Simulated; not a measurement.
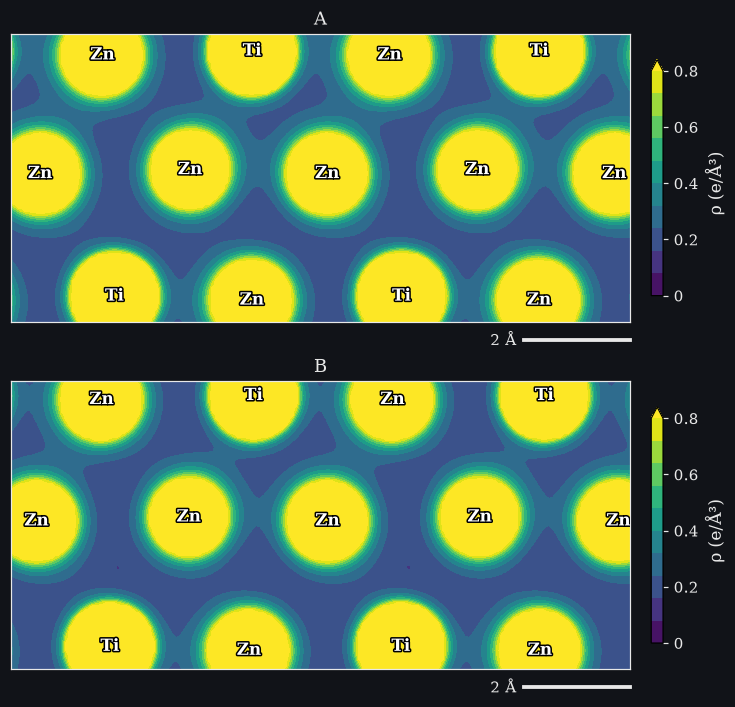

TiZn₃. The valence charge density (pseudo) of two cells that differ in size and shape, on the (111) plane of each (indices in the axes of the calculation cell), at one length scale and on one colour scale; one has 13.9 and the other 14.7 Å³ an atom.

These are results of DFT PBE, scalar-relativistic, plane waves, PAW, not measurements.

The density is the valence pseudo-density of a PAW calculation; it isn't the true density close to the nuclei.

The larger cell:

```yaml
crystal:
  lattice:
    - [3.86928, 0.00000, 0.00000]
    - [0.00000, 3.86928, 0.00000]
    - [0.00000, 0.00000, 3.92144]
  atoms:
    - { symbol: Ti, position: [0.00000, 0.00000, 0.00000] }
    - { symbol: Zn, position: [0.00000, 0.50000, 0.50000] }
    - { symbol: Zn, position: [0.45308, 0.00000, 0.50000] }
    - { symbol: Zn, position: [0.54692, 0.50000, 0.00000] }
```

The smaller cell: a = 3.765 Å, b = 3.765 Å, c = 3.921 Å, α = 90.00°, β = 90.00°, γ = 90.00°.

Which panel shows the smaller cell, and what does the compression change?

Answer. Panel A is the smaller cell, by 5 % in volume. From the larger cell to the smaller, Ti–Zn goes from 2.61 to 2.54 Å, and the density at its midpoint from 0.26 to 0.29 e/Å³; Zn–Zn goes from 2.61 to 2.54 Å, and the density at its midpoint from 0.26 to 0.29 e/Å³; the pressure goes from 4.3 to 12 GPa.

Run times: of two timed runs behind this (PBE single point; inputs of 4 atoms), the shorter needed 19 s of wall time and the longer 28 s, on 4 threads of Arm Neoverse V1. Launch command: `dft run input.yaml --threads 4 --pin off --max-ram 8192MiB --backend cpu --events-out ev --progress --plain --runs-dir out`. The hosts were shared, so the times are rough. The program was a development build.
